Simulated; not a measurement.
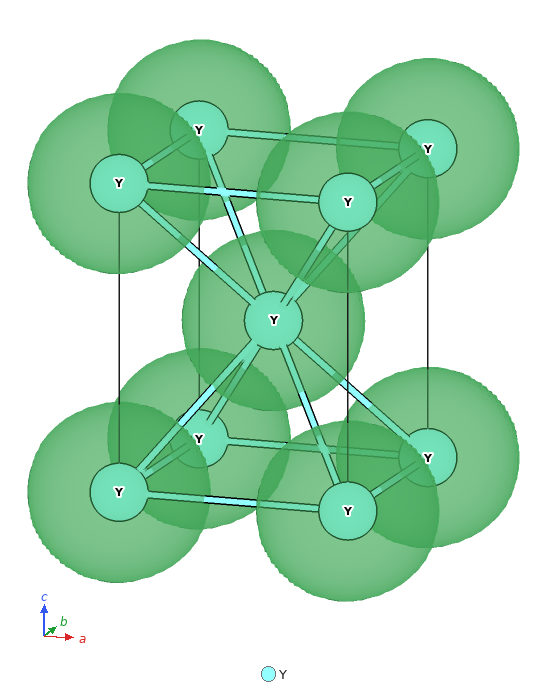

*Y. Isosurface of the valence pseudo-density at 0.15 e/Å³ (green), seen slightly off an axis. Sticks mark near contacts.*

Space group I4/mmm; changed on purpose from its base cell (strain +0.025 along x and y, -0.050 along z, atoms carried along); computed pressure about 3 GPa in this cell; computed without spin polarisation.

All numbers below come from DFT r2SCAN, scalar-relativistic, plane waves, PAW.

In a PAW calculation such maps are meaningful between the atoms, not at the nuclei.

How is the density connected at this value?

At this value the density breaks into separate islands; it holds about 80 % of the electrons treated as valence (semicore included). It bridges none of the near contacts. It is pinched off along the sampled Y–Y (3.47 Å) and Y–Y (3.60 Å) contacts. On the grid the lowest density along these lines, outside the cores, is 0.1 e/Å³ (Y–Y, 3.47 Å) and 0.11 e/Å³ (Y–Y, 3.60 Å).

Does the calculation give a band gap?

It has no gap at the Fermi level in this calculation.

Time and hardware: the r2SCAN single point behind this took 16 s of wall time on one thread of Arm Neoverse V1, with a peak memory of 0.47 GiB. Command: `dft run input.yaml --threads 1 --pin off --max-ram 2560MiB --backend cpu --events-out ev --progress --plain --runs-dir out`. The host was shared with other jobs. The program was a development build.
